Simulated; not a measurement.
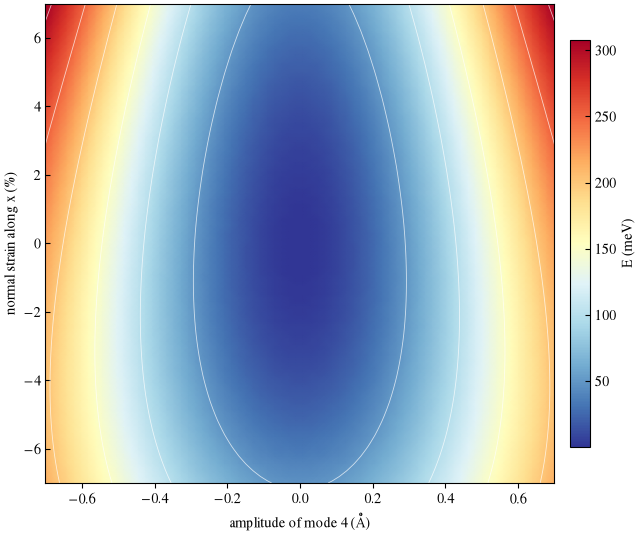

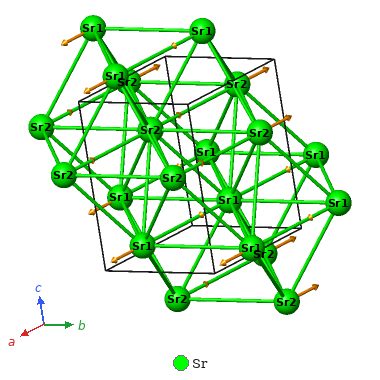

Energy landscape of Sr (P6_3/mmc, No. 194; 2 atoms in the cell). The energy is mapped over a normal mode and a strain (zone-centre modes of the 2-atom cell of this scan) (x along [1 0 0], y along [1 2 0], z along [0 0 1] of the conventional cell). Coordinates scanned: (1) amplitude of mode 4 (43 cm⁻¹), largest displacement in the unstrained cell; (2) normal strain along x. Nothing is relaxed (the pattern is fixed in fractional coordinates). The grid has 5 × 5 points; 15 points were computed and 10 follow by symmetry. Points are written as (first, second). Energies are in meV per cell, from the lowest grid point. Theory: DFT PBEsol, scalar-relativistic, plane waves, PAW. Settings: cutoff 420 eV, k-mesh 12×12×8 in the order of the run's cell vectors, gaussian smearing 0.15 eV, no spin polarisation.

In the figure: a smooth colour map with a few white contour lines. Between grid points the surface is interpolated. The second picture is the structure at the lowest point

Describe this landscape.

Answer. The lowest grid point is at (0.00 Å, 0.0 %). No other kind of well shows on this grid. The highest grid point, (−0.70 Å, 7.0 %), lies 308 meV above the lowest.

The values on the grid:

```tsv
second ↓, first →	−0.70	−0.35	0.00	0.35	0.70
7.0	308	121	36	121	308
3.5	257	88	10	88	257
0.0	222	70	0	70	222
−3.5	205	72	11	72	205
−7.0	213	99	47	99	213
```

The input of one point:

```yaml
crystal:
  lattice:
    - [4.1945366888, 0.0, 0.0]
    - [-2.0972683444, 3.6325753296, 0.0]
    - [0.0, 0.0, 6.8785266073]
  atoms:
    - { symbol: Sr, position: [0.3333333333, 0.6666666667, 0.25] }
    - { symbol: Sr, position: [0.6666666667, 0.3333333333, 0.75] }
basis:
  ecutwfc: 420
kpoints:
  mp_grid: { grid: [12, 12, 8] }
hamiltonian:
  xc: pbesol
scf:
  occupations: { method: gaussian, width: 0.15 }
output:
  forces: true
  stress: true
  eigenvalues: true
```

Each point was launched as `dft run input.yaml --threads 1 --pin off --max-ram 2048MiB --backend cpu --events-out ev --progress --plain --runs-dir out`. The whole map (15 points run) took 4.9 min on 1 thread of Arm Neoverse V2, with other jobs on the host.
